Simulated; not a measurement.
System: rocksalt NaI, space group Fm-3m (No. 225), 2 atoms in the primitive cell. The cell is scaled uniformly. Level of theory: LDA, built-in PAW, no spin polarisation, no spin-orbit coupling, 6×6×6 k mesh, 420 eV cutoff, Fermi-Dirac smearing of 0.05 eV.

At a = 6.473 Å the lowest conduction levels at the points plotted lie 3.33 eV (Γ), 4.27 eV (X) and 4.87 eV (L) above the valence top at Γ.

> How does each level move from a = 6.341 Å to a = 6.600 Å?

Γ falls by 0.31 eV, X falls by 0.09 eV and L falls by 0.05 eV. Straight lines against ln V have slopes of −2.6 eV at Γ, −0.7 eV at X and −0.4 eV at L. The lowest is the one at Γ, over the whole range, so among these points the gap stays direct.

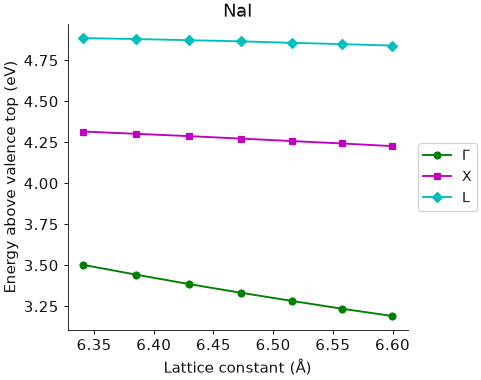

Lowest conduction level at each named k point, counted from the valence-band top at Γ.

```
       cell  Γ (eV)  X (eV)  L (eV)
a = 6.341 Å    3.50    4.32    4.89
a = 6.385 Å    3.44    4.30    4.88
a = 6.429 Å    3.39    4.29    4.87
a = 6.473 Å    3.33    4.27    4.87
a = 6.516 Å    3.28    4.26    4.86
a = 6.558 Å    3.23    4.24    4.85
a = 6.600 Å    3.19    4.23    4.84
```

Spin-orbit coupling is left out, which matters for I. The PAW data sets were made with another functional. LDA, GGA and most meta-GGA functionals understate gaps.

Timing: 7 timed runs behind this (LDA single point; inputs of 2 atoms) took 1.2 to 2.3 s of wall time each (median 1.5 s), on one thread of Intel Xeon at 2.3 GHz. Launch command: `dft run input.yaml --threads 1 --pin off --max-ram 3584MiB --backend cpu --events-out ev --progress --plain --runs-dir out`. The hosts were shared with other jobs. The program was a development build.
